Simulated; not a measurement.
Here is a crystal structure:

Space group P6_3/mmc (No. 194). a = 2.568 Å, b = 2.568 Å, c = 4.194 Å, α = 90.00°, β = 90.00°, γ = 120.00°
```
atom  site  symmetry       x       y       z
  Cu    2c      -6m2  0.3333  0.6667  0.2500
```

Before looking at a picture, describe the arrangement of atoms.

Answer. The element is copper. It belongs to space group P6_3/mmc (No. 194) and has a primitive hexagonal lattice. This arrangement goes by the name hexagonal close-packed (Mg type). The cell holds two atoms. About every Cu there are twelve Cu in an anticuboctahedral arrangement at 2.57 Å. The bonds build a three-dimensional framework.

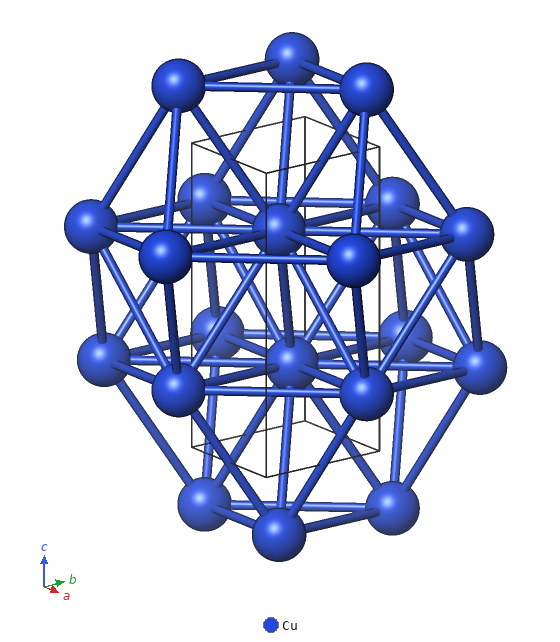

View slightly off an axis, drawn as a ball-and-stick model. The conventional unit cell is outlined; an atom on or near a face, edge or corner is repeated at each equivalent position. The first bonded neighbours in the surrounding cells are also shown.

Origin of the cell: a structure based on an entry of the Materials Project. Earlier steps of the study, as a rule a relaxation of our own, may have changed the cell and positions, so they can lie some per cent off the listed ones. It went into a calculation with the program.

Cost: a run of the PBE single point behind this (2 atoms in its input) took 4.3 s of wall time on one thread of virtual AMD Turin (Zen 5), with a peak memory of 0.39 GiB. Command: `dft run input.yaml --threads 1 --pin off --max-ram 2560MiB --backend cpu --events-out ev --progress --plain --runs-dir out`. The host was shared, so the time is rough. The program was a development build.
